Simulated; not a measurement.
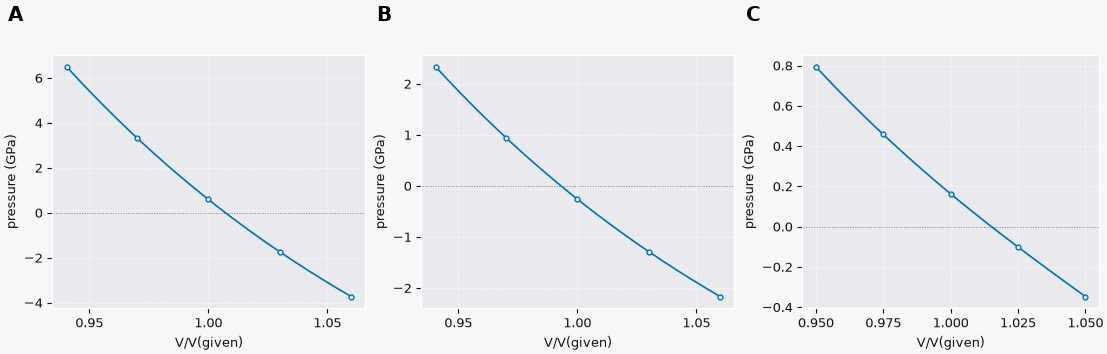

Each panel shows the pressure against V/V(given) for one of these solids: Al, Im-3m (No. 229), 16.1 Å³/atom; Sr, Fm-3m (No. 225), 55.8 Å³/atom; SrTe, Pm-3m (No. 221), 34.2 Å³/atom.

Method: periodic Kohn-Sham DFT of a crystal at fixed atoms, scaled to the stated factor times the given cell; pressure positive in compression, energy less spherical unpolarised free atoms. Level: r2SCAN.

### Which panel belongs to which solid?

A is Al (pressure from −3.7 GPa to 6.5 GPa); B is SrTe (pressure from −2.167 GPa to 2.334 GPa); C is Sr (pressure from −0.347 GPa to 0.794 GPa).

For Sr, limits of the calculation: small gap, it may come from the mesh.

For SrTe, limits of the calculation: PAW files made with PBE; no spin-orbit coupling on heavy atoms.

Cost: 15 timed runs behind this needed 3.6 to 14 s of wall time each (median 6.3 s), on one thread (processor not recorded). The program was a development build.
